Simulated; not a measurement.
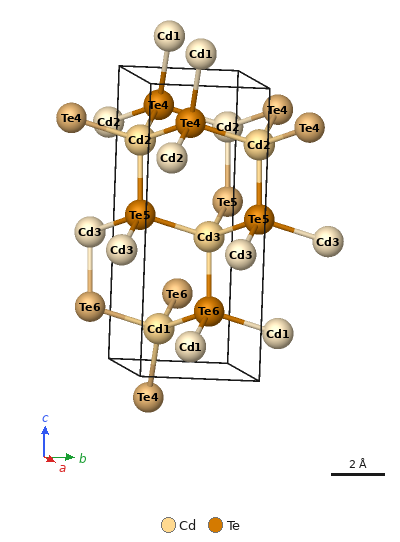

**Figure 1.** The structure as given in the input (ball-and-stick view of the cell of the calculation, set on other vectors, seen slightly off an axis; neighbours outside the cell are drawn fainter; atoms are numbered from 1 in the order of the input). An atom can appear more than once, as a periodic image. Near neighbours in the periodic cell (some may lie outside the picture): Cd has 4 Te at 2.87 to 3.26 Å; Te has 4 Cd at 2.87 to 3.26 Å.

# CdTe: a changed input and its effect

System: CdTe (P1, 6 atoms in the cell).
Method of run A: DFT PBE, scalar-relativistic, plane waves, PAW, PAW set soft_1, no spin polarisation.

The structure derives from an entry of the Crystallography Open Database. Text and figures count atoms from 1; the logs count them from 0 in places.

### Input, run A
```yaml
crystal:
  lattice:
    - [3.3088765025, -3.3088765025, 0.0]
    - [3.3088765025, 0.0, -3.3088765025]
    - [7.7207118392, 6.617753005, 5.5147941708]
  atoms:
    - { symbol: Cd, position: [0.6666666667, 0.6249888889, 0.1250333333] }
    - { symbol: Cd, position: [0.0, -0.2639, 0.7917] }
    - { symbol: Cd, position: [0.3333333333, 0.1805444444, 0.4583666667] }
    - { symbol: Te, position: [0.6666666667, 0.3749888889, 0.8750333333] }
    - { symbol: Te, position: [1.0, 0.8194333333, 0.5417] }
    - { symbol: Te, position: [0.3333333333, 0.2638777778, 0.2083666667] }
basis:
  ecutwfc: 420
kpoints:
  mp_grid: { grid: [8, 8, 3] }
hamiltonian:
  xc: pbe
  pseudopotentials: { kind: paw, paw: { folder: soft_1 } }
scf:
  occupations: { method: gaussian, width: 0.05 }
output:
  forces: true
  stress: true
  eigenvalues: true
  write_density: true
  write_potential: true
  elf: true
  volumetric_format: npy
```

Launched with:
```bash
dft run input.yaml --threads 2 --pin off --max-ram 4096MiB --backend cpu --events-out ev --progress --plain --runs-dir out
```

Hardware: 2 threads of Arm Neoverse N1, 98 GiB of memory available, shared host.

### Output, shortened to warnings, some set-up lines, iterations and results (run A)
```
Basis set: ecut = 420 eV, 4241 PW (Γ), exchange–correlation on 64×64×160 points (8 copies of the dense FFT grid, shifted against one another)
Symmetry: 1 space group operations
k-points: 98 of 192 (time reversal used)
Initial density: superposition of atomic densities (chi_scale 0.1, normalization cell, long waves kept (reshape's long-wave potential 0.00 eV rms))
[...]
SCF iter   1: F=—  HF=-45706.270628 eV  |F-HF|=—  |Δ(HF+E_count)|=         —  Δρ=2.12e-2  dr2=7.66e-1  ethr=3.10e-3  ⟨swp⟩=8.0  Hψ=25710  notcnv=0  defer=74
SCF iter   2: F=—  HF=-45706.132950 eV  |F-HF|=—  |Δ(HF+E_count)|=   1.38e-1  Δρ=9.84e-3  dr2=1.76e-1  ethr=7.09e-4  ⟨swp⟩=2.2  Hψ=10275  notcnv=0  defer=567
SCF iter   3: F=—  HF=-45706.143500 eV  |F-HF|=—  |Δ(HF+E_count)|=   1.05e-2  Δρ=3.83e-3  dr2=2.89e-2  ethr=1.63e-4  ⟨swp⟩=3.0  Hψ=10432  notcnv=0  defer=567
SCF iter   4: F=—  HF=-45706.146032 eV  |F-HF|=—  |Δ(HF+E_count)|=   2.53e-3  Δρ=6.56e-4  dr2=1.21e-3  ethr=2.67e-5  ⟨swp⟩=2.0  Hψ=8453  notcnv=0  defer=567
SCF iter   5: F=—  HF=-45706.146991 eV  |F-HF|=—  |Δ(HF+E_count)|=   9.59e-4  Δρ=2.76e-4  dr2=2.55e-4  ethr=1.12e-6  ⟨swp⟩=2.0  Hψ=9919  notcnv=0  defer=567
SCF iter   6: F=—  HF=-45706.147427 eV  |F-HF|=—  |Δ(HF+E_count)|=   4.36e-4  Δρ=6.84e-5  dr2=1.82e-5  ethr=2.36e-7  ⟨swp⟩=2.0  Hψ=8457  notcnv=0  defer=567
SCF iter   7: F=—  HF=-45706.147504 eV  |F-HF|=—  |Δ(HF+E_count)|=   7.71e-5  Δρ=2.55e-5  dr2=2.41e-6  ethr=1.68e-8  ⟨swp⟩=2.0  Hψ=9046  notcnv=0  defer=567
SCF iter   8: F=—  HF=-45706.147509 eV  |F-HF|=—  |Δ(HF+E_count)|=   4.37e-6  Δρ=1.09e-5  dr2=3.80e-7  ethr=2.23e-9  ⟨swp⟩=2.0  Hψ=9466  notcnv=0  defer=567
SCF iter   9: F=-45706.147509 eV  HF=-45706.147509 eV  |F-HF|=3.78e-8  |Δ(HF+E_count)|=   4.13e-7  Δρ=3.42e-6  dr2=3.04e-8  ethr=9.26e-11  ⟨swp⟩=18.8  Hψ=52256  notcnv=0
SCF 1 converged in 9 iterations: F = -45706.147509 eV  dr2 = 3.04e-8
SCF converged after 9 iterations
Free energy (F): -45706.147509 eV
Harris-Foulkes:  -45706.147509 eV  (|F-HF|=3.78e-8)
Internal energy: -45706.147509 eV  (E = F + TS)
E sigma→0 (E₀):  -45706.147509 eV
Fermi energy:    6.907989 eV
--- Per-component energies (eV) ---
  E_band       = -2445.331603
  E_kinetic    = 1835.056682
  E_local      = -17726.607781  (includes V_loc(G=0)·N_el)
  E_nonlocal   = 558.888395
  E_hartree    = 8322.322738
  E_xc         = -834.208302
  E_vxc        = -890.220458  (∫ρ·V_xc dr)
  E_paw        = -26315.448312  (= ΣΔE_a)
  E_vpaw       = -2867.092764  (= ΣTr[D̂ρ^β])
  E_aug_tail   = 0.001300  (compensation charges beyond the density's cutoff)
  E_ewald      = -11546.152229
  E_smearing   = -0.000000  (= −TS)
  E_closure    = -0.000000  (closes the sum)
  Σ components = -45706.147509   (vs F -45706.147509, Δ=0.00e0)
--- Forces (eV/Å), atoms counted from 1 ---
  atom   1  Cd    -0.28456226    -0.15510549     0.05738995
  atom   2  Cd    -0.04399541    -0.06259831     0.10082375
  atom   3  Cd     0.04543000     0.09466401     0.09343109
  atom   4  Te     0.53711193     0.20805320    -0.12348839
  atom   5  Te    -0.06070534    -0.07010255    -0.10337746
  atom   6  Te    -0.19327953    -0.01491956    -0.02480017
  max |Σ_I F_I| component: 2.12e-5 eV/Å
--- Stress (GPa, compression-positive) ---
       -1.394872      -0.463356       0.186903
       -0.463355       0.179749       0.641911
        0.186903       0.641911       0.168457
  P = ⅓ Tr σ = -0.3489 GPa (-3.489 kbar)
```

For run B the input was changed thus:
```diff
-basis:
-  ecutwfc: 420
+  n_extra_bands: 4
-  write_density: true
-  write_potential: true
-  elf: true
-  volumetric_format: npy
```

What does this change do to the results?

The energy doesn't change within 0.01 meV per atom. The number of SCF iterations is the same. On the same kind of shared host run B took about 0.6 times as long.

### Output, shortened to warnings, some set-up lines, iterations and results (run B)
```
Basis set: ecut = 420 eV, 4241 PW (Γ), exchange–correlation on 64×64×160 points (8 copies of the dense FFT grid, shifted against one another)
Symmetry: 1 space group operations
k-points: 98 of 192 (time reversal used)
Initial density: superposition of atomic densities (chi_scale 0.1, normalization cell, long waves kept (reshape's long-wave potential 0.00 eV rms))
[...]
SCF iter   1: F=—  HF=-45706.272042 eV  |F-HF|=—  |Δ(HF+E_count)|=         —  Δρ=2.12e-2  dr2=7.71e-1  ethr=3.10e-3  ⟨swp⟩=6.5  Hψ=21815  notcnv=0
SCF iter   2: F=—  HF=-45706.134649 eV  |F-HF|=—  |Δ(HF+E_count)|=   1.37e-1  Δρ=1.00e-2  dr2=1.89e-1  ethr=7.14e-4  ⟨swp⟩=2.4  Hψ=9860  notcnv=0
SCF iter   3: F=—  HF=-45706.143537 eV  |F-HF|=—  |Δ(HF+E_count)|=   8.89e-3  Δρ=3.89e-3  dr2=3.19e-2  ethr=1.75e-4  ⟨swp⟩=3.1  Hψ=10197  notcnv=0
SCF iter   4: F=—  HF=-45706.145685 eV  |F-HF|=—  |Δ(HF+E_count)|=   2.15e-3  Δρ=7.19e-4  dr2=1.59e-3  ethr=2.95e-5  ⟨swp⟩=2.0  Hψ=8421  notcnv=0
SCF iter   5: F=—  HF=-45706.146862 eV  |F-HF|=—  |Δ(HF+E_count)|=   1.18e-3  Δρ=3.09e-4  dr2=3.56e-4  ethr=1.47e-6  ⟨swp⟩=2.0  Hψ=9800  notcnv=0
SCF iter   6: F=—  HF=-45706.147410 eV  |F-HF|=—  |Δ(HF+E_count)|=   5.48e-4  Δρ=8.17e-5  dr2=2.57e-5  ethr=3.30e-7  ⟨swp⟩=2.0  Hψ=8330  notcnv=0
SCF iter   7: F=—  HF=-45706.147503 eV  |F-HF|=—  |Δ(HF+E_count)|=   9.26e-5  Δρ=2.84e-5  dr2=2.37e-6  ethr=2.38e-8  ⟨swp⟩=2.0  Hψ=8330  notcnv=0
SCF iter   8: F=—  HF=-45706.147509 eV  |F-HF|=—  |Δ(HF+E_count)|=   5.88e-6  Δρ=1.33e-5  dr2=4.30e-7  ethr=2.19e-9  ⟨swp⟩=2.5  Hψ=10878  notcnv=0
SCF iter   9: F=-45706.147509 eV  HF=-45706.147509 eV  |F-HF|=5.47e-8  |Δ(HF+E_count)|=   4.39e-7  Δρ=5.42e-6  dr2=6.51e-8  ethr=9.26e-11  ⟨swp⟩=7.4  Hψ=25483  notcnv=0
SCF 1 converged in 9 iterations: F = -45706.147509 eV  dr2 = 6.51e-8
SCF converged after 9 iterations
Free energy (F): -45706.147509 eV
Harris-Foulkes:  -45706.147509 eV  (|F-HF|=5.47e-8)
Internal energy: -45706.147509 eV  (E = F + TS)
E sigma→0 (E₀):  -45706.147509 eV
Fermi energy:    6.907987 eV
--- Per-component energies (eV) ---
  E_band       = -2445.332299
  E_kinetic    = 1835.056735
  E_local      = -17726.608556  (includes V_loc(G=0)·N_el)
  E_nonlocal   = 558.888545
  E_hartree    = 8322.323392
  E_xc         = -834.208263
  E_vxc        = -890.220409  (∫ρ·V_xc dr)
  E_paw        = -26315.448432  (= ΣΔE_a)
  E_vpaw       = -2867.092681  (= ΣTr[D̂ρ^β])
  E_aug_tail   = 0.001300  (compensation charges beyond the density's cutoff)
  E_ewald      = -11546.152229
  E_smearing   = -0.000000  (= −TS)
  E_closure    = -0.000000  (closes the sum)
  Σ components = -45706.147509   (vs F -45706.147509, Δ=0.00e0)
--- Forces (eV/Å), atoms counted from 1 ---
  atom   1  Cd    -0.28457469    -0.15511791     0.05737771
  atom   2  Cd    -0.04398287    -0.06258531     0.10083905
  atom   3  Cd     0.04543109     0.09466590     0.09343308
  atom   4  Te     0.53712926     0.20806153    -0.12348808
  atom   5  Te    -0.06070179    -0.07009880    -0.10337389
  atom   6  Te    -0.19329245    -0.01492717    -0.02480737
  max |Σ_I F_I| component: 1.95e-5 eV/Å
--- Stress (GPa, compression-positive) ---
       -1.394882      -0.463357       0.186913
       -0.463357       0.179761       0.641928
        0.186913       0.641928       0.168467
  P = ⅓ Tr σ = -0.3489 GPa (-3.489 kbar)
```

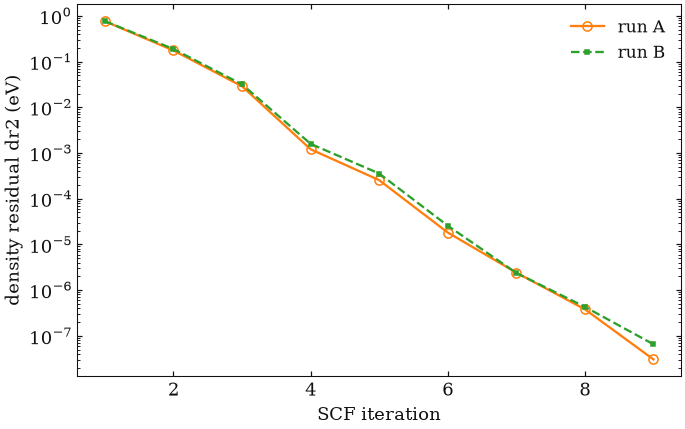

**Figure 2.** Convergence of the two runs: density residual dr2 against the SCF iteration. Run A takes 9 iterations in all, and run B takes 9.

### The two runs side by side

```csv
quantity,run A,run B
outcome,converged,converged
free energy per atom (eV),−7617.6913,−7617.6913
gap on the mesh (eV),0.33,0.33
pressure (GPa),−0.35,−0.35
largest force (eV/Å),0.589,0.589
SCF iterations,9,9
irreducible k-points,98,98
plane waves at Γ,4241,4241
wall time (shared host),2.6 min,94 s
```
